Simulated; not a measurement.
Run report: RhH, geometry relaxation

System: RhH (Fm-3m, 2 atoms in the cell).
Method: DFT PBE, scalar-relativistic, plane waves, PAW, no spin polarisation.

The structure derives from an entry of the Crystallography Open Database. It belongs to a series of runs on one base structure; here: 1 H put on empty site 1 of 1 host cells, relaxed.

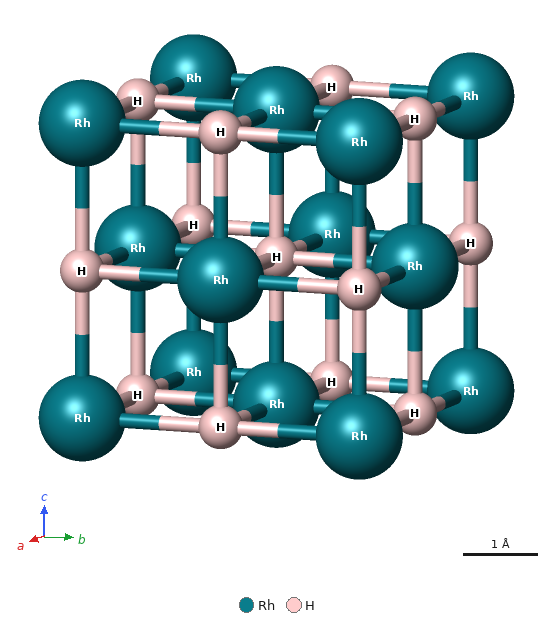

**Figure 1.** The structure as given in the input (ball-and-stick view of the cell 4 times as large as that of the calculation, set on its symmetry axes, seen slightly off an axis). Near neighbours in the crystal (not all of them lie inside the picture): Rh has 6 H at 2.02 Å; H has 6 Rh at 2.02 Å.

## Results in brief

```tsv
quantity	value
outcome	converged
space group (tolerance 0.01 Å)	Fm-3m (225)
electrons treated	18
free energy	−6418.6520 eV
Fermi energy	19.426 eV
gap on the k-point mesh	none (metallic)
pressure	0.00 GPa
final volume	16.48 Å³
largest force (length of the vector) at the end	under 0.001 eV/Å
final cell	a = 2.856 Å, b = 2.856 Å, c = 2.856 Å, α = 60.00°, β = 60.00°, γ = 60.00°
hardware	2 threads of Arm Neoverse V2, 24 GiB of memory available, shared host
wall time	3.3 s (CPU time 6.3 s)
peak memory	0.31 GiB
```

## Input
```yaml
crystal:
  lattice:
    - [0.0, 2.0189964109, 2.0189964109]
    - [2.0189964109, 0.0, 2.0189964109]
    - [2.0189964109, 2.0189964109, 0.0]
  atoms:
    - { symbol: Rh, position: [0.0, 0.0, 0.0] }
    - { symbol: H, position: [0.5, 0.5, 0.5] }
basis:
  ecutwfc: 420
kpoints:
  mp_grid: { grid: [16, 16, 16] }
hamiltonian:
  xc: pbe
scf:
  occupations: { method: gaussian, width: 0.1 }
output:
  forces: true
  stress: true
  eigenvalues: true
  write_density: true
  write_potential: true
  elf: true
  volumetric_format: npy
relax:
  adjacent_minimum: "off"
  f_tol: 0.025
  max_steps: 70
  cell: { stress_tol: 0.12 }
```

Launched with:
```bash
dft run input.yaml --threads 2 --pin off --max-ram 5120MiB --backend cpu --events-out ev --progress --plain --runs-dir out
```

## What the program printed
```
Engine: dft, aarch64-unknown-linux-gnu
Pseudopotentials: kind: paw
Pseudopotential: Rh, paw, valence charge 17, recommended cutoff 420 eV (normal), Rh.paw
Pseudopotential: H, paw, valence charge 1, recommended cutoff 420 eV (normal), H.paw
Functional definition: PBE
  parameter kappa = 0.804
  parameter beta = 0.06672455060314922
  exchange = pbe_x(kappa = kappa, mu = beta*pi^2/3)
  correlation = pbe_c(beta = beta)
Crystal: 2 atoms, lattice volume = 16.460 Å³
Basis set: ecut = 420 eV, 331 PW (Γ), exchange–correlation on 40×40×40 points (8 copies of the dense FFT grid, shifted against one another)
Bands: 13, of which v1, the nominal top of the filled ones, is band 9 counted from 1 (8 counted from 0)
Symmetry: 48 space group operations
Space group: Fm-3m (ITA 225), of the structure as read, at distance tolerance 2.5e-5 Å
k-points: 145 of 4096
Non-local potential: Rh, projectors of the file, l = 0: 3, l = 1: 2, l = 2: 2, l = 3: 1
Non-local potential: H, projectors of the file, l = 0: 2, l = 1: 1
PAW form: soft (Blöchl's): semilocal exchange-correlation on the pseudo side does not see the compensation charge
PAW one-centre angular grid: Rh, 590 points (default); XC on 64 Gauss nodes
PAW one-centre angular grid: H, 110 points (default); XC on 64 Gauss nodes
Initial density: superposition of atomic densities (neutral atoms: chi_scale 0, normalization atom), corrected by the library's trained network
Initial wavefunctions: pseudopotential atomic-orbital guess
Functional: x = pbe(κ = 0.804, μ = 0.2195149727645171), c = pbe(β = 0.06672455060314922)
SCF iter   1: F=—  HF=-6418.650319 eV  |F-HF|=—  |Δ(HF+E_count)|=         —  Δρ=8.11e-3  dr2=1.95e-3  ethr=1.77e-3  ⟨swp⟩=4.9  Hψ=9777  notcnv=0
preconditioner: auto → none  [metal: Δε(μ)=0.014 eV  Ē_g=11.638 eV  σ=0.100 eV  W_gap=0.08  n_scr=8 (ndim 8)  ℏωp=28.9 eV  f_vac=0.000  D(μ)=2.57/eV (n_scr^D=50)  sad-step TF]
SCF iter   2: F=—  HF=-6418.651598 eV  |F-HF|=—  |Δ(HF+E_count)|=   1.28e-3  Δρ=4.34e-3  dr2=4.82e-4  ethr=1.08e-5  ⟨swp⟩=2.4  Hψ=3648  notcnv=0
SCF iter   3: F=—  HF=-6418.652056 eV  |F-HF|=—  |Δ(HF+E_count)|=   4.58e-4  Δρ=9.01e-4  dr2=1.30e-4  ethr=2.68e-6  ⟨swp⟩=2.1  Hψ=2821  notcnv=0
SCF iter   4: F=—  HF=-6418.652023 eV  |F-HF|=—  |Δ(HF+E_count)|=   3.33e-5  Δρ=1.58e-4  dr2=1.41e-6  ethr=7.23e-7  ⟨swp⟩=2.1  Hψ=2549  notcnv=0
SCF iter   5: F=—  HF=-6418.652022 eV  |F-HF|=—  |Δ(HF+E_count)|=   3.90e-7  Δρ=3.03e-5  dr2=1.24e-7  ethr=7.83e-9  ⟨swp⟩=2.4  Hψ=2848  notcnv=0
SCF iter   6: F=-6418.652022 eV  HF=-6418.652022 eV  |F-HF|=1.77e-9  |Δ(HF+E_count)|=   1.63e-8  Δρ=5.84e-6  dr2=4.08e-9  ethr=5.56e-10  ⟨swp⟩=7.0  Hψ=9554  notcnv=0
SCF 1 converged in 6 iterations: F = -6418.652022 eV  dr2 = 4.08e-9
  greatest PAW one-centre occupation: 1.000 electrons in one spin orbital (limit 2), on the Rh atom at site 0 (counted from 0), in its partial waves of l = 0
relax step   1: F+E_penalty+E_count = -6418.65202238 eV  Δ(F+E_penalty+E_count) = +0.000e0 eV  max|allowed force component| = 7.642e-31 eV/Å  Δτ_max = 0.0000 Å  P = +0.229 GPa  Ω = 16.460 Å³  (6 SCF iters, dr2 threshold 1.00e-7 eV, accepted)
Crystal: 2 atoms, lattice volume = 16.493 Å³
Initial density: handed on by an earlier stage of this run
Initial wavefunctions: those handed on with the density
iter 1 solved again at ethr=4.62e-8 eV; its pass at ethr=3.10e-3 eV (dr2=8.31e-6 eV) is discarded
SCF iter   1: F=—  HF=-6418.651980 eV  |F-HF|=—  |Δ(HF+E_count)|=         —  Δρ=2.19e-4  dr2=8.79e-6  ethr=4.62e-8  ⟨swp⟩=2.2  Hψ=11848  notcnv=0
preconditioner: auto → none  [metal: Δε(μ)=0.013 eV  Ē_g=11.616 eV  σ=0.100 eV  W_gap=0.07  n_scr=8 (ndim 8)  ℏωp=28.9 eV  f_vac=0.000  D(μ)=2.58/eV (n_scr^D=50)]
SCF iter   2: F=—  HF=-6418.651978 eV  |F-HF|=—  |Δ(HF+E_count)|=   1.97e-6  Δρ=1.21e-4  dr2=1.70e-6  ethr=4.62e-8  ⟨swp⟩=2.1  Hψ=2594  notcnv=0
SCF iter   3: F=-6418.651977 eV  HF=-6418.651977 eV  |F-HF|=1.95e-8  |Δ(HF+E_count)|=   4.55e-7  Δρ=3.31e-5  dr2=8.63e-8  ethr=7.27e-10  ⟨swp⟩=5.7  Hψ=10889  notcnv=0
SCF 2 converged in 3 iterations: F = -6418.651977 eV  dr2 = 8.63e-8
relax step   2: F+E_penalty+E_count = -6418.65197732 eV  Δ(F+E_penalty+E_count) = +4.505e-5 eV  max|allowed force component| = 2.301e-30 eV/Å  Δτ_max = 0.0000 Å  P = -0.224 GPa  Ω = 16.493 Å³  energy of the carried Pulay correction = -4.543e-5 eV  (3 SCF iters, dr2 threshold 1.31e-7 eV, accepted)
Crystal: 2 atoms, lattice volume = 16.477 Å³
iter 1 solved again at ethr=9.40e-9 eV; its pass at ethr=3.10e-3 eV (dr2=1.69e-6 eV) is discarded
SCF iter   1: F=—  HF=-6418.652011 eV  |F-HF|=—  |Δ(HF+E_count)|=         —  Δρ=9.82e-5  dr2=1.77e-6  ethr=9.40e-9  ⟨swp⟩=2.1  Hψ=11872  notcnv=0
preconditioner: auto → none  [metal: Δε(μ)=0.013 eV  Ē_g=11.624 eV  σ=0.100 eV  W_gap=0.07  n_scr=8 (ndim 8)  ℏωp=28.9 eV  f_vac=0.000  D(μ)=2.57/eV (n_scr^D=50)]
SCF iter   2: F=—  HF=-6418.652011 eV  |F-HF|=—  |Δ(HF+E_count)|=   2.75e-7  Δρ=5.05e-5  dr2=3.50e-7  ethr=9.40e-9  ⟨swp⟩=2.5  Hψ=2954  notcnv=0
SCF iter   3: F=-6418.652011 eV  HF=-6418.652011 eV  |F-HF|=4.02e-9  |Δ(HF+E_count)|=   1.02e-7  Δρ=8.66e-6  dr2=7.19e-9  ethr=6.94e-10  ⟨swp⟩=7.7  Hψ=11405  notcnv=0
SCF 3 converged in 3 iterations: F = -6418.652011 eV  dr2 = 7.19e-9
relax step   3: F+E_penalty+E_count = -6418.65201110 eV  Δ(F+E_penalty+E_count) = -3.377e-5 eV  max|allowed force component| = 9.943e-31 eV/Å  Δτ_max = 0.0000 Å  P = -0.001 GPa  Ω = 16.477 Å³  energy of the carried Pulay correction = -2.297e-5 eV  (3 SCF iters, dr2 threshold 1.25e-7 eV, accepted)
Initial wavefunctions: pseudopotential atomic-orbital guess (no wavefunctions were taken with the density)
iter 1 solved again at ethr=3.01e-9 eV; its pass at ethr=3.10e-3 eV (dr2=5.42e-7 eV) is discarded
SCF iter   1: F=—  HF=-6418.652035 eV  |F-HF|=—  |Δ(HF+E_count)|=         —  Δρ=9.37e-6  dr2=7.46e-9  ethr=3.01e-9  ⟨swp⟩=3.8  Hψ=15800  notcnv=0
preconditioner: auto → none  [metal: Δε(μ)=0.013 eV  Ē_g=11.625 eV  σ=0.100 eV  W_gap=0.07  n_scr=8 (ndim 8)  ℏωp=28.9 eV  f_vac=0.000  D(μ)=2.57/eV (n_scr^D=50)]
SCF iter   2: F=—  HF=-6418.652035 eV  |F-HF|=—  |Δ(HF+E_count)|=   2.02e-7  Δρ=3.90e-6  dr2=8.85e-10  ethr=4.15e-11  ⟨swp⟩=2.1  Hψ=2352  notcnv=0
SCF iter   3: F=—  HF=-6418.652035 eV  |F-HF|=—  |Δ(HF+E_count)|=  1.06e-10  Δρ=1.39e-6  dr2=2.77e-10  ethr=1.00e-12  ⟨swp⟩=6.9  Hψ=10340  notcnv=0
SCF iter   4: F=-6418.652035 eV  HF=-6418.652035 eV  |F-HF|=7.28e-12  |Δ(HF+E_count)|=  6.09e-11  Δρ=4.39e-7  dr2=7.05e-12  ethr=1.00e-12  ⟨swp⟩=5.2  Hψ=7458  notcnv=0
SCF 4 converged in 4 iterations: F = -6418.652035 eV  dr2 = 7.05e-12
relax step   4: F+E_penalty+E_count = -6418.65203479 eV  Δ(F+E_penalty+E_count) = -2.369e-5 eV  max|allowed force component| = 2.260e-31 eV/Å  Δτ_max = 0.0000 Å  P = -0.001 GPa  Ω = 16.477 Å³  stress off target by 9.40e-4 GPa  SCF on the basis re-selected at this cell (its energy is not comparable with the rows above)  (4 SCF iters)
```

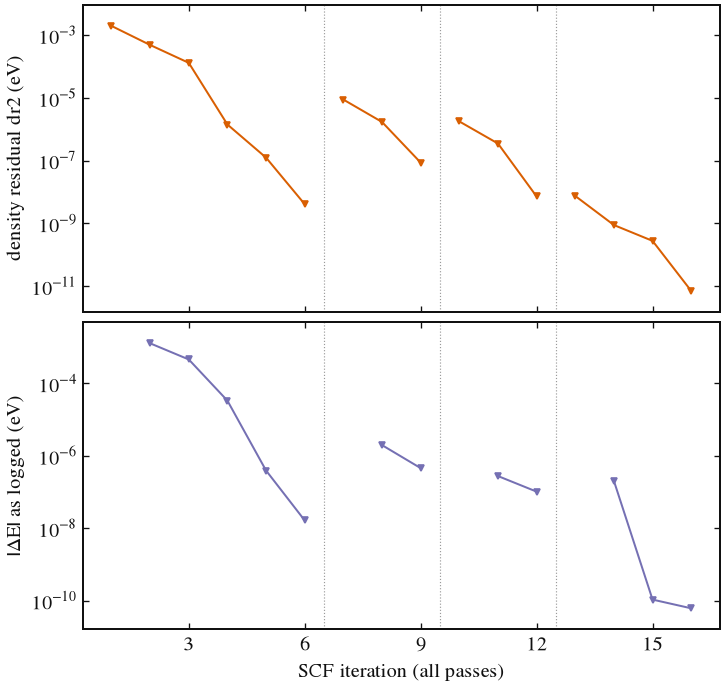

**Figure 2.** Convergence of the self-consistent field: density residual dr2 and size of the energy change against the SCF iteration. The dotted lines part the SCF passes of the relaxation: geometry steps, rejected trials and re-solves on a re-selected basis. The passes take 6, 3, 3 and 4 iterations.

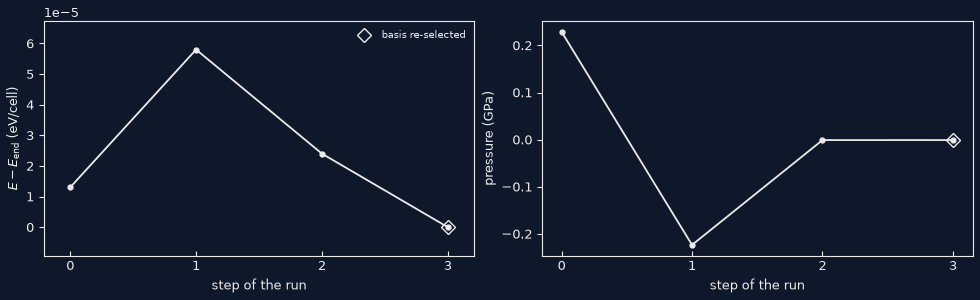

**Figure 3.** Progress of the relaxation, step by step (the first geometry is step 0 here and step 1 in the log). Over 2 geometry steps the energy rises by next to nothing (0.0 meV per cell of the calculation). All forces vanish by symmetry, so only the cell relaxes. The pressure goes from 0.23 to 0.00 GPa. No atom moves by more than 0.005 Å relative to the cell. A last SCF at the same geometry on a re-selected plane-wave basis shifts the energy by next to nothing (0.0 meV per cell of the calculation).

```
basis re-selected at this cell: Δ(F+E_penalty+E_count) = -2.369e-5 eV, ΔP = +0.000 GPa vs the last step (what re-selecting the basis moved, of the pressure what is left beyond the Pulay correction that the steps carried, after the strain that the cell walked since its last selection, with what the two solves' SCF thresholds leave and, on support functions, any second-order correction that the steps lacked; it is no measure of the basis error at this ecutwfc). This SCF's stress stands 9.40e-4 GPa from its target on what of the cell is left free (relax.cell.stress_tol is 1.20e-1 GPa) and its largest allowed force component is 2.26e-31 eV/Å (relax.f_tol is 2.50e-2 eV/Å): within both
SCF converged after 4 iterations
Free energy (F): -6418.652035 eV
Harris-Foulkes:  -6418.652035 eV  (|F-HF|=7.28e-12)
Internal energy: -6418.639168 eV  (E = F + TS)
E sigma→0 (E₀):  -6418.645601 eV
Entropy (-TS):   -0.012867 eV (-6.433 meV/atom)
Fermi energy:    19.426201 eV
--- Per-component energies (eV) ---
  E_band       = -120.107973
  E_kinetic    = 588.137070
  E_local      = -1715.879870  (includes V_loc(G=0)·N_el)
  E_nonlocal   = 357.690361
  E_hartree    = 606.791388
  E_xc         = -231.006284
  E_vxc        = -290.412073  (∫ρ·V_xc dr)
  E_paw        = -3588.398439  (= ΣΔE_a)
  E_vpaw       = -273.226297  (= ΣTr[D̂ρ^β])
  E_aug_tail   = 0.000086  (compensation charges beyond the density's cutoff)
  E_ewald      = -2435.973480
  E_smearing   = -0.012867  (= −TS)
  E_closure    = 0.000000  (closes the sum)
  Σ components = -6418.652035   (vs F -6418.652035, Δ=0.00e0)
--- Forces (eV/Å), atoms counted from 1 ---
  atom   1  Rh    -0.00000000     0.00000000     0.00000000
  atom   2  H      0.00000000    -0.00000000    -0.00000000
  max |Σ_I F_I| component: 8.22e-32 eV/Å
--- Stress (GPa, compression-positive) ---
       -0.000940      -0.000000       0.000000
       -0.000000      -0.000940       0.000000
        0.000000       0.000000      -0.000940
  P = ⅓ Tr σ = -0.0009 GPa (-0.009 kbar)
--- Band table (eV; the first three rows and the last of 145) ---
  k-point 0: bands = ["-59.0597", "-26.7584", "-26.7584", "-26.7584", "8.7373", "16.6475", "16.6475", "16.6475", "18.1451", "18.1451", "30.7560", "34.3606", "36.1324"]
  k-point 1: bands = ["-59.0577", "-26.7747", "-26.7606", "-26.7606", "8.8597", "16.5869", "16.6959", "16.6959", "18.1102", "18.1102", "30.1799", "34.5167", "36.3158"]
  k-point 2: bands = ["-59.0519", "-26.8210", "-26.7668", "-26.7668", "9.2188", "16.4158", "16.8101", "16.8101", "18.0439", "18.0439", "28.9898", "34.8565", "36.8392"]
  k-point 144: bands = ["-58.9890", "-27.0290", "-27.0290", "-26.9170", "11.7180", "15.9183", "15.9183", "17.7634", "19.8750", "24.2029", "26.3948", "26.3948", "27.6414"]
--- Relaxed structure (3 steps of the walk, 3 accepted, 1 SCFs on fresh bases) ---
  F+E_penalty+E_count = -6418.65203479 eV   max|allowed force component| = 2.260e-31 eV/Å   (the final SCF, on the basis selected at the relaxed cell)
  cell:  # Å, volume = 16.4767 Å³
    - [-9.107977508800868e-34, 2.0196682038856926, 2.0196682038856926]
    - [2.0196682038856926, -4.585834829606032e-34, 2.0196682038856926]
    - [2.0196682038856926, 2.0196682038856926, -7.579365898932191e-34]
  atoms:
    - { symbol: Rh, position: [3.1439726490722454e-37, -3.609746374859283e-37, -3.842633237754779e-37] }
    - { symbol: H, position: [0.5, 0.5, 0.5] }
```

## Trajectory as extended XYZ (Å, eV, eV/Å), 4 frames, from step=1 to step=4
```
2
Lattice="0.0000 2.0190 2.0190 2.0190 0.0000 2.0190 2.0190 2.0190 0.0000" Properties=species:S:1:pos:R:3:forces:R:3 step=1 energy=-6418.65202 pressure_GPa=0.23
Rh    0.0000    0.0000    0.0000    0.0000   0.0000   0.0000
H     2.0190    2.0190    2.0190    0.0000   0.0000   0.0000
2
Lattice="0.0000 2.0203 2.0203 2.0203 0.0000 2.0203 2.0203 2.0203 0.0000" Properties=species:S:1:pos:R:3:forces:R:3 step=2 energy=-6418.65198 pressure_GPa=-0.22
Rh    0.0000    0.0000    0.0000    0.0000   0.0000   0.0000
H     2.0203    2.0203    2.0203    0.0000   0.0000   0.0000
2
Lattice="0.0000 2.0197 2.0197 2.0197 0.0000 2.0197 2.0197 2.0197 0.0000" Properties=species:S:1:pos:R:3:forces:R:3 step=3 energy=-6418.65201 pressure_GPa=-0.00
Rh    0.0000    0.0000    0.0000    0.0000   0.0000   0.0000
H     2.0197    2.0197    2.0197    0.0000   0.0000   0.0000
2
Lattice="0.0000 2.0197 2.0197 2.0197 0.0000 2.0197 2.0197 2.0197 0.0000" Properties=species:S:1:pos:R:3:forces:R:3 step=4 energy=-6418.65204 pressure_GPa=-0.00
Rh    0.0000    0.0000    0.0000    0.0000   0.0000   0.0000
H     2.0197    2.0197    2.0197    0.0000   0.0000   0.0000
```

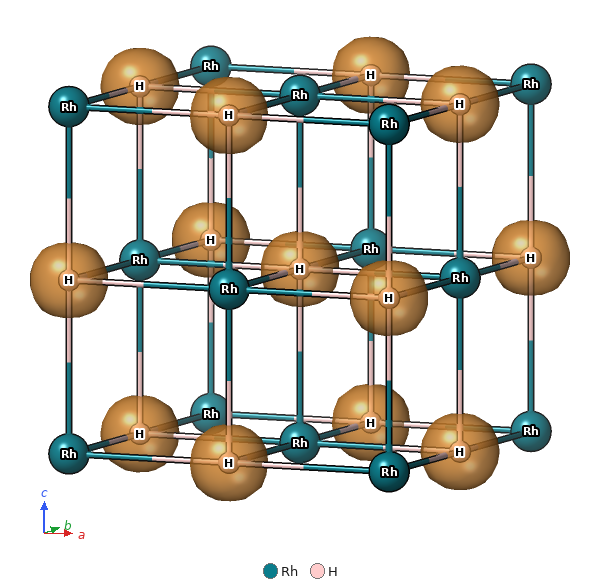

**Figure 4.** Isosurface of the electron localisation function at 0.75 (orange), seen slightly off an axis. Core shells and regions of very low density are left out. Sticks mark near contacts. The outline is the cell set on symmetry axes. Values along the shortest contacts: Rh–H (2.02 Å): the ELF climbs to about 0.95 towards the hydrogen, as it does in any bond to H. In a PAW calculation such maps are meaningful between the atoms, not at the nuclei.

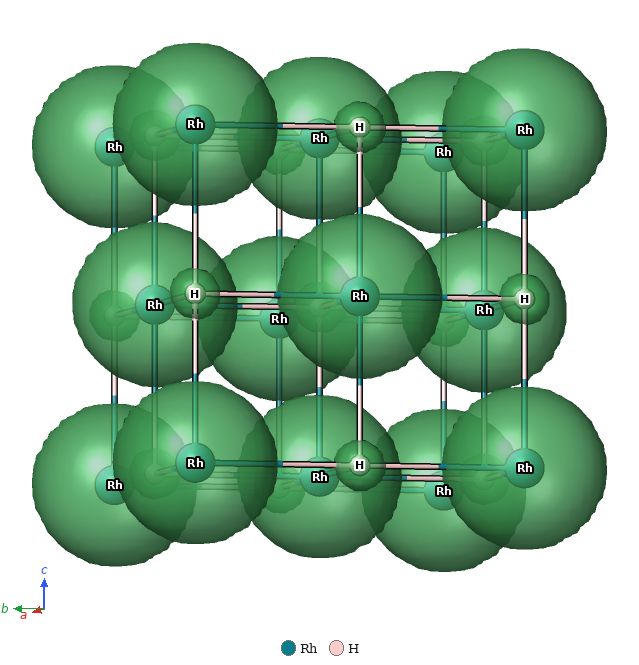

**Figure 5.** Isosurface of the valence pseudo-density at 0.8 e/Å³ (green), seen at an oblique angle. Sticks mark near contacts. The outline is the cell set on symmetry axes. At this value the density breaks into separate islands; it holds about 75 % of the electrons treated as valence (semicore included). It is pinched off along the Rh–H (2.02 Å) contacts. On the grid the lowest density along these lines, outside the cores, is 0.38 e/Å³ (Rh–H, 2.02 Å).
